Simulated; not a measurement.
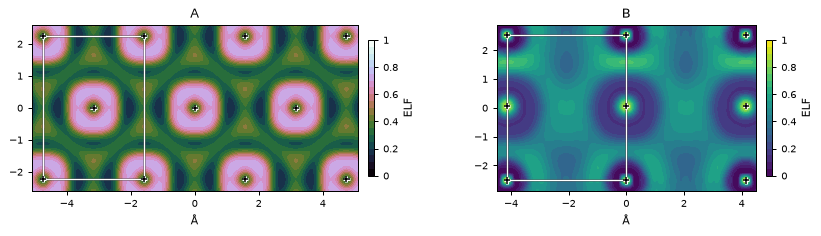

The ELF of 2 systems, each on a plane through atoms (crosses mark nuclei in the plane).

All numbers below come from an electronic-structure code, DFT PBE, scalar-relativistic, plane waves, PAW.

System 1: Mo, the (001) plane of the conventional cell. Space group Cmme; a point of a scan over the structure, not its minimum; not relaxed (largest force 0.5 eV/Å); computed pressure about −9 GPa in this cell; computed without spin polarisation; PAW files of the earlier set (soft_1).

```
Mo
1.0
     3.16047    0.00000    0.00000
     0.00000    3.16047   -3.16047
     0.00000    7.87657    7.87657
Mo
8
Direct
  0.50000 0.25000 0.80094
  0.00000 0.75000 0.80094
  0.50000 0.75000 0.19906
  0.00000 0.25000 0.19906
  0.50000 0.25000 0.39969
  0.00000 0.75000 0.39969
  0.50000 0.75000 0.60031
  0.00000 0.25000 0.60031
```

System 2: Al3Cu2, the (100) plane of the conventional cell. Space group P-3m1; a cell that goes back to a database of computed crystals (as listed there, or changed since), not necessarily the ambient phase; computed without spin polarisation; PAW files of the earlier set (soft_1).

Which map belongs to which system?

Answer. Panel A is system 1, Mo: the plane holds Mo. Mo–Mo (2.74 Å): the ELF is about 0.30 at the midpoint: no shared electron pair shows on this line. Panel B is system 2, Al3Cu2: the plane holds Al and Cu. Al–Cu (2.46 Å): the ELF is about 0.50 at the midpoint.

Timing: of two timed runs behind this (PBE single point; inputs of 4 to 5 atoms), the shorter took 16 s of wall time and the longer 61 s, on 2 to 4 threads of Arm Neoverse N1. Launch command of the longer: `dft run input.yaml --threads 2 --pin off --max-ram 4096MiB --backend cpu --events-out ev --progress --plain --runs-dir out`. The hosts were shared, so the times are rough. The program was a development build.
